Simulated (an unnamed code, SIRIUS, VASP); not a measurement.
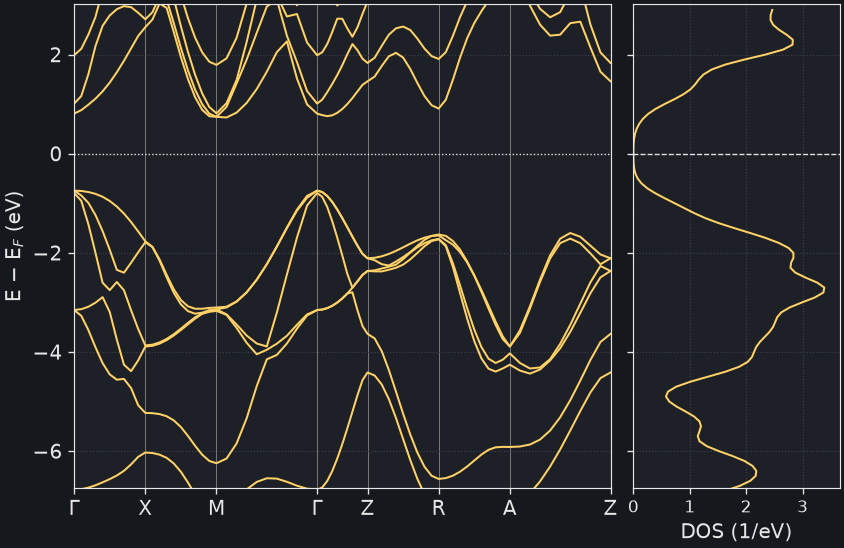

Band structure and density of states. Energies are counted from the Fermi level. The path runs straight from each named point to the next. The DOS curve is built from the levels of the k mesh with Gaussians 0.55 eV wide, which also blur the band edges; ripples of that width can come from the mesh.

Question: Which of these calculations gave it?
A. wurtzite SiC, space group P6_3mc (No. 186), 4 atoms in the cell (a = 3.076 Å, c = 5.048 Å (hexagonal axes)); LDA
B. CsCl-type MgAu, space group Pm-3m (No. 221), 2 atoms in the cell (cubic a = 3.504 Å); PBE
C. Li, space group P4/mmm (No. 123), 3 atoms in the cell (a = 5.334 Å, c = 2.803 Å (tetragonal axes)); RPBE
D. AlGaP$_{2}$, space group P-4m2 (No. 115), 4 atoms in the cell (a = 3.865 Å, c = 5.456 Å (tetragonal axes)); PBEsol

Answer: D. The material is gapped. The gap along this path is 1.48 eV and indirect, from the valence-band top at Γ to the conduction-band bottom between M and Γ; the smallest direct gap is 1.55 eV, at Γ. At M the lowest conduction band lies only 0.01 eV higher. Two bands meet at the valence-band top at Γ: it is doubly degenerate (spin aside). The next level lies only 0.05 eV lower. The direct gaps are 4.32 eV at X, 3.85 eV at M and 1.55 eV at Γ. A primitive tetragonal lattice: the path Γ–X–M–Γ–Z–R–A–Z runs through the special points of its Brillouin zone.

unnamed code; PBEsol, all-electron LAPW, no spin polarisation, no spin-orbit coupling, 7×7×5 k mesh, Fermi-Dirac smearing of 0.05 eV.

LDA, GGA and most meta-GGA functionals understate gaps. The cell comes from a database of computed structures, and whether it is the stable form of this composition wasn't checked.

Cost: PBEsol band structure in the unnamed code (4 atoms), 22 s on 2 threads. The hosts were shared, so the times are rough. The unnamed code was a development build.
